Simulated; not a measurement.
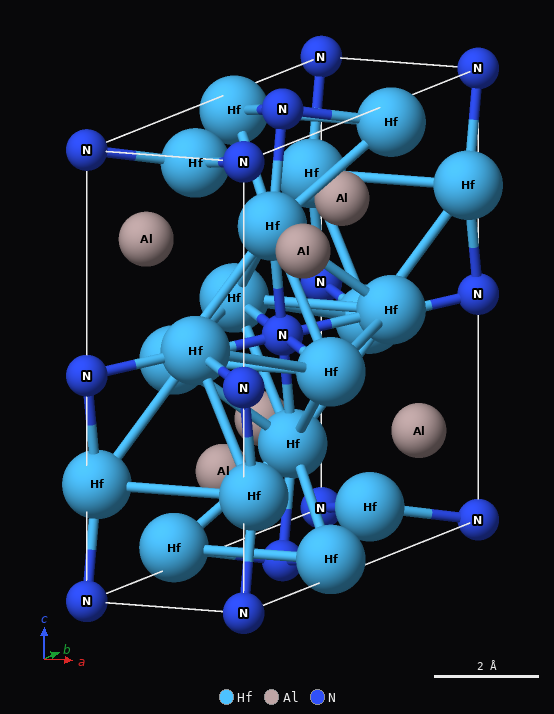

View slightly off an axis, drawn as a ball-and-stick model. Thin lines show the conventional unit cell, with boundary atoms drawn in all their periodic places.

The cell is given by a = 3.322 Å, b = 11.403 Å, c = 8.897 Å, α = 90.00°, β = 90.00°, γ = 90.00°.

A stick is drawn for Hf–Hf up to 3.32 Å, Hf–N up to 2.83 Å (cut-off distances).

The composition is Hf3AlN.

Give the crystal system and centring.

Answer. Base-centred orthorhombic.

Give the space group.

Answer. Cmcm (No. 63), with Hf on 8f, Hf on 4c, Al on 4c and N on 4a.

The cell started as a structure listed in the Materials Project. Earlier steps of the study, as a rule a relaxation of our own, may have changed the cell and positions, so they can lie some per cent off the listed ones. The program was used for an electronic-structure calculation on it.

Time and hardware: the PBE single point behind this (10 atoms in its input) took 10 min of wall time on one thread of Arm Neoverse V2, with a peak memory of 2.3 GiB. The host was shared, so the time is rough. The program was a development build.
